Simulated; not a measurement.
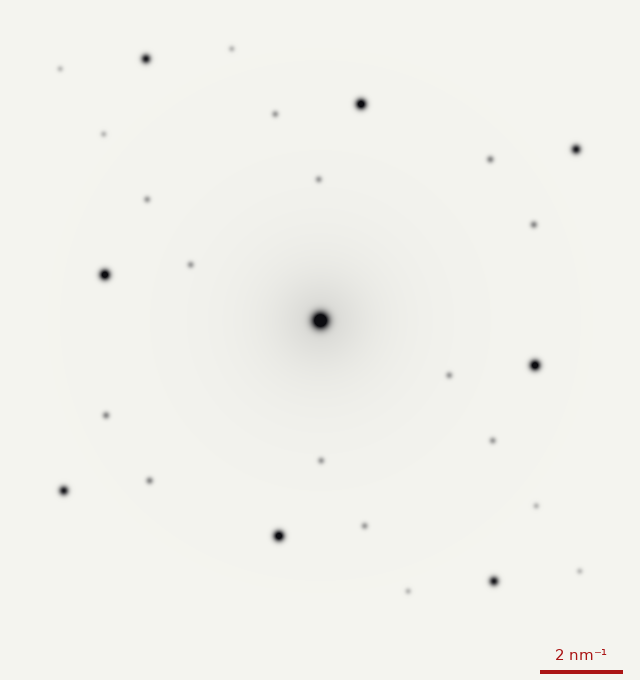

Kinematic zone-axis pattern, calculated for 120 keV electrons with B = 0.3 Å².

Candidate phases (model or computed cells):
A. AlCuS₂, space group I-42d (No. 122), a = 5.31 Å, c = 10.42 Å
B. TaNi₂, space group I4/mmm (No. 139), a = 3.160 Å, c = 7.950 Å
C. ScCuO2, space group P6_3/mmc (No. 194), a = 3.217 Å, c = 11.405 Å (hexagonal axes)
D. MnIr, space group P4/mmm (No. 123), a = 2.726 Å, c = 3.643 Å

Which candidate gives this pattern, and along which zone?

Answer. Candidate A (AlCuS2), along [100] or an equivalent direction. The spots form a centred rectangular net whose two shortest vectors correspond to d = 5.21 Å and 4.73 Å, 63.0° apart. They index as 0 0 2 (itself extinct) and 0 -1 1 (itself too weak to see); no zone of the other candidates with indices up to 3 has this net. Some points of the net are extinct or too weak to see.

Timing: 4 timed runs behind this (inputs of 2 to 8 atoms) needed 6 to 30 s of wall time each, on 2 threads (processor not recorded). The program was a development build.
